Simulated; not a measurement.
Geometry relaxation of BAs (part 3 of 3)

BAs (slab, 8 atoms in the cell); DFT r2SCAN, scalar-relativistic, plane waves, PAW, no spin polarisation; cutoff 500 eV, 8×8×1 k-mesh, Gaussian smearing of 0.05 eV. The structure derives from an entry of the Crystallography Open Database. The input holds or restrains some coordinates. It belongs to a series of runs on one base structure; here: clean slab, lower half held.

Geometry of the input (Å; fractional positions):
```
3.3827  0.0000  0.0000
0.0000  3.3827  0.0000
0.0000  0.0000  25.3717
As 0.0000  0.5000  0.3350
B  0.5000  0.5000  0.3822
As 0.5000  0.0000  0.4293
B  0.0000  0.0000  0.4764
As 0.0000  0.5000  0.5236
B  0.5000  0.5000  0.5707
As 0.5000  0.0000  0.6178
B  0.0000  0.0000  0.6650
```

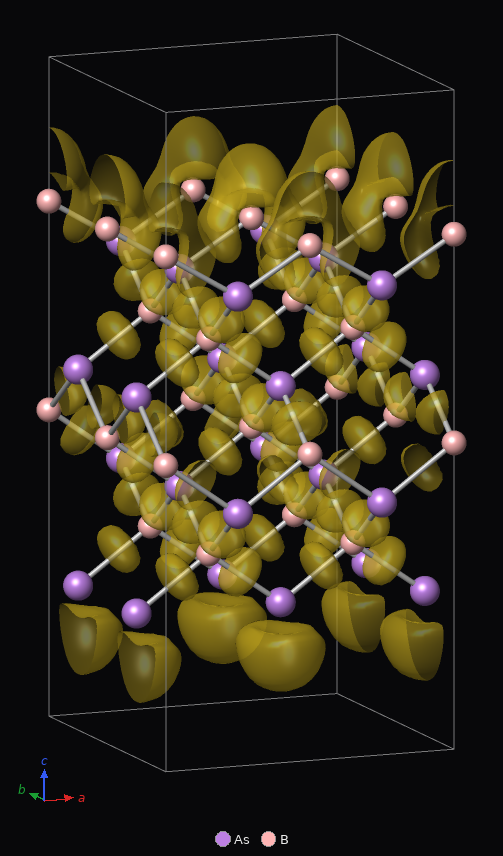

Figure 1. Isosurface of the ELF at 0.75 (yellow), seen slightly off an axis. Core shells and regions of very low density are left out. Sticks mark near contacts. B–As (2.06 Å): the ELF peaks at about 0.90 between the atoms, which marks localised, shared-pair bonding.

Timing: a run of the r2SCAN relaxation behind this (8 atoms in its input) took 67 s of wall time on 2 threads of AMD EPYC 9R45 (Zen 5), with a peak memory of 1.2 GiB. Launch command: `dft run input.yaml --threads 2 --pin off --max-ram 5120MiB --backend cpu --events-out ev --progress --plain --runs-dir out`. The host was shared, and the program was a development build.
